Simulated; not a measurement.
## TaN: a changed input and its effect

System: TaN (2 atoms in the cell).
Method of run 1: DFT, PBE, plane waves, PAW, spin-polarised.

The structure derives from an entry of the Crystallography Open Database. Text and figures count atoms from 1; the logs count them from 0 in places.

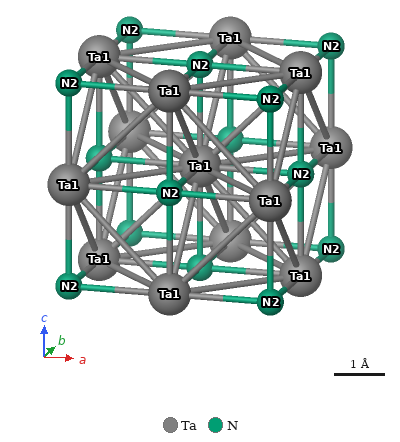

Fig. 1: The structure (ball-and-stick view of the cell 4 times as large as that of the calculation, set on its symmetry axes, seen slightly off an axis; atoms are numbered from 1 in the order of the input). Near neighbours in the crystal (not all of them lie inside the picture): Ta has 6 N at 2.12 Å and 12 Ta at 2.99 Å; N has 6 Ta at 2.12 Å.

### Input, run 1
```yaml
crystal:
  lattice:
    - [0.0, 2.1164993036, 2.1164993036]
    - [2.1164993036, 0.0, 2.1164993036]
    - [2.1164993036, 2.1164993036, 0.0]
  atoms:
    - { symbol: Ta, position: [0.5, 0.5, 0.5] }
    - { symbol: "N", position: [0.0, 0.0, 0.0] }
basis:
  ecutwfc: 420
kpoints:
  mp_grid: { grid: [16, 16, 16] }
hamiltonian:
  xc: pbe
scf:
  occupations: { method: gaussian, width: 0.1 }
output:
  forces: true
  eigenvalues: true
  stress: true
magnetization:
  spin_polarized: true
```

Command:
```bash
dft run input.yaml --threads 1 --pin off --max-ram 2560MiB --backend cpu --events-out ev --progress --plain --runs-dir out
```

Hardware: 1 thread of Arm Neoverse V1, 24 GiB of memory available, shared host.

### Output, shortened to warnings, some set-up lines, iterations and results (run 1)
```
Basis set: ecut = 420 eV, 339 PW (Γ), exchange–correlation on 48×48×48 points (8 copies of the dense FFT grid, shifted against one another)
Symmetry: 48 space group operations
k-points: 145 of 4096
Initial density: superposition of atomic densities (chi_scale 0.1, normalization cell, long waves kept (reshape's long-wave potential 0.00 eV rms))
[...]
SCF iter   1: F=—  HF=-10316.981913 eV  |F-HF|=—  |Δ(HF+E_count)|=         —  Δρ=4.75e-2 (↑4.75e-2 ↓4.45e-2)  dr2=8.98e-1  dr2_m=1.65e-1  M=0.987 μB ∫|m|=0.987 μB  …
SCF iter   2: F=—  HF=-10317.603930 eV  |F-HF|=—  |Δ(HF+E_count)|=         —  Δρ=4.48e-2 (↑4.06e-2 ↓4.48e-2)  dr2=9.74e-1  dr2_m=1.01e-1  M=0.215 μB ∫|m|=0.215 μB  β_m=0.30  …
SCF iter   3: F=—  HF=-10317.487851 eV  |F-HF|=—  |Δ(HF+E_count)|=   1.16e-1  Δρ=2.77e-2 (↑2.69e-2 ↓2.77e-2)  dr2=2.79e-1  dr2_m=5.68e-2  M=0.177 μB ∫|m|=0.177 μB  β_m=0.50  …
SCF iter   4: F=—  HF=-10317.504837 eV  |F-HF|=—  |Δ(HF+E_count)|=   1.70e-2  Δρ=9.31e-3 (↑9.31e-3 ↓8.06e-3)  dr2=1.42e-2  dr2_m=7.60e-3  M=0.091 μB ∫|m|=0.091 μB  β_m=0.61  …
SCF iter   5: F=—  HF=-10317.514663 eV  |F-HF|=—  |Δ(HF+E_count)|=   9.83e-3  Δρ=1.68e-3 (↑1.56e-3 ↓1.68e-3)  dr2=1.37e-4  dr2_m=4.01e-4  M=0.025 μB ∫|m|=0.025 μB  β_m=0.81  …
SCF iter   6: F=—  HF=-10317.515495 eV  |F-HF|=—  |Δ(HF+E_count)|=         —  Δρ=2.75e-4 (↑2.75e-4 ↓2.75e-4)  dr2=4.73e-5  dr2_m=0.00e0  M=0.000 μB ∫|m|=0.000 μB  β_m=0.81  …
SCF iter   7: F=—  HF=-10317.515509 eV  |F-HF|=—  |Δ(HF+E_count)|=   1.43e-5  Δρ=3.92e-4 (↑3.92e-4 ↓3.92e-4)  dr2=1.24e-4  dr2_m=0.00e0  M=0.000 μB ∫|m|=0.000 μB  β_m=0.81  …
SCF iter   8: F=—  HF=-10317.515476 eV  |F-HF|=—  |Δ(HF+E_count)|=   3.33e-5  Δρ=2.62e-5 (↑2.62e-5 ↓2.62e-5)  dr2=2.99e-7  dr2_m=0.00e0  M=0.000 μB ∫|m|=0.000 μB  β_m=0.81  …
SCF iter   9: F=-10317.515476 eV  HF=-10317.515476 eV  |F-HF|=9.92e-9  |Δ(HF+E_count)|=   8.21e-9  Δρ=4.28e-6 (↑4.28e-6 ↓4.28e-6)  dr2=1.20e-8  dr2_m=0.00e0  M=0.000 μB …
SCF 1 converged in 9 iterations: F = -10317.515476 eV  dr2 = 1.20e-8
SCF converged after 9 iterations
Magnetization: 0.0000 μB (9.0000 up, 9.0000 down)
Absolute magnetization: 0.0000 μB (∫|ρ↑−ρ↓|)
Spin contamination: 0.0000 ħ² per cell (⟨S²⟩ above its minimum at these occupations)
Per-site moments (μB) at R_I (Å): [(0.0, 0.8730559627350001), (0.0, 0.8730559627350001)]
Free energy (F): -10317.515476 eV
Harris-Foulkes:  -10317.515476 eV  (|F-HF|=9.92e-9)
Internal energy: -10317.510436 eV  (E = F + TS)
E sigma→0 (E₀):  -10317.512956 eV
Entropy (-TS):   -0.005040 eV (-2.520 meV/atom)
Fermi energy:    24.502989 eV
--- Per-component energies (eV) ---
  E_band       = 1.579562
  E_kinetic    = 511.001539
  E_local      = -505.226801  (includes V_loc(G=0)·N_el)
  E_nonlocal   = 62.030096
  E_hartree    = 177.413807
  E_xc         = -282.980699
  E_vxc        = -286.438721  (∫ρ·V_xc dr)
  E_paw        = -8525.922744  (= ΣΔE_a)
  E_vpaw       = -134.616695  (= ΣTr[D̂ρ^β])
  E_aug_tail   = 0.000256  (compensation charges beyond the density's cutoff)
  E_ewald      = -1753.825889
  E_smearing   = -0.005040  (= −TS)
  E_closure    = -0.000000  (closes the sum)
  Σ components = -10317.515476   (vs F -10317.515476, Δ=0.00e0)
--- Forces (eV/Å), atoms counted from 1 ---
  atom   1  Ta     0.00000000     0.00000000    -0.00000000
  atom   2  N     -0.00000000    -0.00000000    -0.00000000
  max |Σ_I F_I| component: 2.62e-29 eV/Å
--- Stress (GPa, compression-positive) ---
       55.860417      -0.000000       0.000000
       -0.000000      55.860417       0.000000
        0.000000      -0.000000      55.860417
  P = ⅓ Tr σ = 55.8604 GPa (558.604 kbar)
```

For run 2 the input was changed thus:
```diff
-    - [0.0, 2.1164993036, 2.1164993036]
-    - [2.1164993036, 0.0, 2.1164993036]
-    - [2.1164993036, 2.1164993036, 0.0]
+    - [0.0, 2.208634775, 2.208634775]
+    - [2.208634775, 0.0, 2.208634775]
+    - [2.208634775, 2.208634775, 0.0]
-    - { symbol: Ta, position: [0.5, 0.5, 0.5] }
-    - { symbol: "N", position: [0.0, 0.0, 0.0] }
+    - { symbol: Ta, position: [0.5, 0.5, 0.5], spin: 0.2 }
+    - { symbol: "N", position: [0.0, 0.0, 0.0], spin: 0.2 }
```

Predict how the results change.

With the same functional and potentials, run 2 lies 200.9 meV per atom lower. The pressure goes from 55.86 to 0.00 GPa. The volume per atom goes from 9.48 to 10.77 Å³. The number of SCF iterations is the same. The plane waves at Γ go from 339 to 411. On the same kind of shared host run 2 took about 2.3 times as long.

### Output, shortened to warnings, some set-up lines, iterations and results (run 2)
```
WARN: the starting moments were not kept: the SCF closed with an absolute magnetisation of 3.6e-6 μB, where they sum to 0.4 μB in size (2 sites). That is at most 0.1 of that sum. Measured as dr2_m measures the in/out step, that magnetisation stands 2.0e-12 eV from none, at or under the dr2_threshold of 1.0e-7 eV: it is no larger than a step whose dr2_m would equal this threshold. The system may …
Basis set: ecut = 420 eV, 411 PW (Γ), exchange–correlation on 48×48×48 points (8 copies of the dense FFT grid, shifted against one another)
Symmetry: 48 space group operations
k-points: 145 of 4096
Initial density: superposition of atomic densities (chi_scale 0.1, normalization cell, long waves kept (reshape's long-wave potential 0.00 eV rms))
[...]
SCF iter   1: F=—  HF=-10314.965136 eV  |F-HF|=—  |Δ(HF+E_count)|=         —  Δρ=3.29e-2 (↑3.29e-2 ↓2.07e-2)  dr2=2.93e-1  dr2_m=2.92e-2  M=0.040 μB ∫|m|=0.040 μB  β_m=0.30  …
SCF iter   2: F=—  HF=-10315.859314 eV  |F-HF|=—  |Δ(HF+E_count)|=   8.94e-1  Δρ=1.76e-2 (↑1.76e-2 ↓1.28e-2)  dr2=4.73e-2  dr2_m=1.43e-2  M=0.036 μB ∫|m|=0.036 μB  β_m=0.45  …
SCF iter   3: F=—  HF=-10317.304396 eV  |F-HF|=—  |Δ(HF+E_count)|=    1.45e0  Δρ=9.73e-3 (↑7.10e-3 ↓9.73e-3)  dr2=5.03e-2  dr2_m=2.44e-3  M=0.021 μB ∫|m|=0.021 μB  β_m=0.73  …
SCF iter   4: F=—  HF=-10317.877883 eV  |F-HF|=—  |Δ(HF+E_count)|=   5.73e-1  Δρ=1.93e-3 (↑1.70e-3 ↓1.93e-3)  dr2=1.77e-3  dr2_m=9.67e-5  M=0.005 μB ∫|m|=0.005 μB  β_m=0.76  …
SCF iter   5: F=—  HF=-10317.915732 eV  |F-HF|=—  |Δ(HF+E_count)|=   3.78e-2  Δρ=3.94e-4 (↑3.58e-4 ↓3.94e-4)  dr2=9.35e-5  dr2_m=2.56e-6  M=0.001 μB ∫|m|=0.001 μB  β_m=0.85  …
SCF iter   6: F=—  HF=-10317.917199 eV  |F-HF|=—  |Δ(HF+E_count)|=   1.47e-3  Δρ=3.89e-5 (↑3.89e-5 ↓3.61e-5)  dr2=8.53e-7  dr2_m=2.05e-8  M=0.000 μB ∫|m|=0.000 μB  β_m=0.84  …
SCF iter   7: F=—  HF=-10317.917214 eV  |F-HF|=—  |Δ(HF+E_count)|=   1.44e-5  Δρ=8.79e-6 (↑8.79e-6 ↓6.51e-6)  dr2=5.12e-8  dr2_m=9.36e-10  M=0.000 μB ∫|m|=0.000 μB  β_m=0.81  …
SCF iter   8: F=—  HF=-10317.917214 eV  |F-HF|=—  |Δ(HF+E_count)|=   8.11e-8  Δρ=1.91e-6 (↑1.91e-6 ↓1.04e-6)  dr2=1.13e-9  dr2_m=1.59e-10  M=0.000 μB ∫|m|=0.000 μB  β_m=0.90  …
SCF iter   9: F=-10317.917214 eV  HF=-10317.917214 eV  |F-HF|=9.59e-10  |Δ(HF+E_count)|=   1.22e-9  Δρ=1.15e-6 (↑9.51e-7 ↓1.15e-6)  dr2=1.08e-9  dr2_m=4.23e-12  M=0.000 μB …
SCF 1 converged in 9 iterations: F = -10317.917214 eV  dr2 = 1.08e-9
the search or the solves at the SCF's close seem to have found levels that the self-consistency loop had missed (the run counts 2). By its estimate they hold under 1e-12 electrons; where the run keeps them, the occupations were computed again with them
WARN: the starting moments were not kept: the SCF closed with an absolute magnetisation of 3.6e-6 μB, where they sum to 0.4 μB in size (2 sites). That is at most 0.1 of that sum. Measured as dr2_m measures the in/out step, that magnetisation stands 2.0e-12 eV from none, at or under the …
SCF converged after 9 iterations
Magnetization: 0.0000 μB (9.0000 up, 9.0000 down)
Absolute magnetization: 0.0000 μB (∫|ρ↑−ρ↓|, with the PAW one-centre terms)
Spin contamination: 0.0000 ħ² per cell (⟨S²⟩ above its minimum at these occupations)
Per-site moments (μB) at R_I (Å): [(1.2791340076559904e-6, 0.9110618446875001), (-3.769272414673901e-7, 0.9110618446875001)]
Free energy (F): -10317.917214 eV
Harris-Foulkes:  -10317.917214 eV  (|F-HF|=9.59e-10)
Internal energy: -10317.911427 eV  (E = F + TS)
E sigma→0 (E₀):  -10317.914320 eV
Entropy (-TS):   -0.005787 eV (-2.893 meV/atom)
Fermi energy:    21.392670 eV
--- Per-component energies (eV) ---
  E_band       = -49.175058
  E_kinetic    = 500.411536
[...]
```

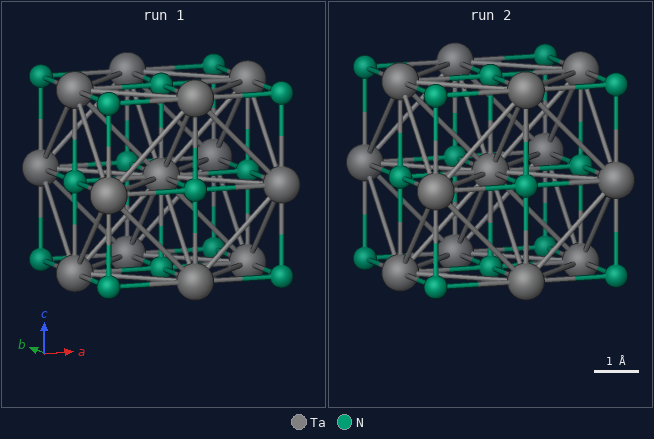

Fig. 2: The two input geometries at one scale (ball-and-stick view of the cell 4 times as large as that of the calculation, set on its symmetry axes, seen slightly off an axis). The atoms keep their places relative to the cell (all moves are under 0.005 Å). The volume changes by +13.6 %, with a = b = c 4.233 → 4.417 Å (+4.4 %). Among the contacts that change: Ta–Ta 2.993 → 3.123 Å, N–Ta 2.116 → 2.209 Å.

### The two runs side by side

```tsv
quantity	run 1	run 2
outcome	converged	converged
free energy per atom (eV)	−5158.7577	−5158.9586
energy per atom, smearing taken to zero (eV)	−5158.7565	−5158.9572
gap on the mesh (eV)	0.00	0.00
net moment of the cell (μB)	0.00	0.00
absolute moment of the cell (μB)	0.00	0.00
pressure (GPa)	55.86	0.00
volume per atom (Å³)	9.48	10.77
largest force (eV/Å)	0.000	0.000
SCF iterations	9	9
irreducible k-points	145	145
plane waves at Γ	339	411
wall time (shared host)	4.9 s	11 s
```

For both runs: Spin–orbit coupling is left out, which matters for Ta. For run 1: Warnings: spin is on but no starting moments are given; the state was not tested for a lower one. The cell is under a pressure of 56 GPa at this level, so it is not at its equilibrium volume. For run 2: Warnings: some starting moments were not kept.
